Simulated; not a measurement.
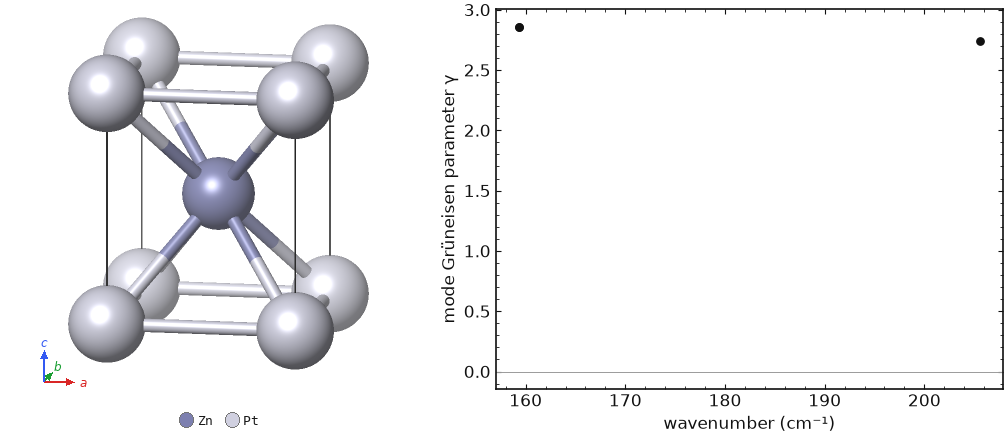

Plotted: mode Grüneisen parameters against frequency for ZnPt, space group P4/mmm (No. 123). The cell is drawn beside the plot.

Structure:
```xyz
2
Lattice="2.8325 0.0000 0.0000 0.0000 2.8325 0.0000 0.0000 0.0000 3.4802" Properties=species:S:1:pos:R:3 pbc="T T T"
Zn    1.4163    1.4163    1.7401
Pt    0.0000    0.0000    0.0000
```

Computed with an electronic-structure code: mode Grüneisen parameters, minus d ln(frequency) over d ln(volume), from cells at 0.98 and 1.02 times the rest volume with shape and atoms relaxed, modes matched by rank; plane waves with PAW datasets, Γ-centred k mesh. Level: PBEsol, no spin polarisation.

```
       setting            value
   wave cutoff           420 eV
        k mesh         14×14×12
   occupations      Fermi–Dirac
smearing width          0.15 eV
 phonon method  linear response
        q mesh            1×1×1
```

> What range do the mode Grüneisen parameters cover, and does any mode soften under pressure?

They run from 2.74 to 2.86; none is negative, so every mode shown stiffens under compression.

Keep in mind: metal sensitive to the k mesh.

Wall time of the runs: PBEsol fixed-volume relaxation (2 runs, 2 atoms), 24 to 26 s each; PBEsol cell relaxation (2 atoms), 33 s; PBEsol phonon run (3 runs), 71 to 75 s each. They ran on one thread of Arm Neoverse V2. This isn't a like-for-like benchmark. The hosts were shared with other jobs. The program was a development build.
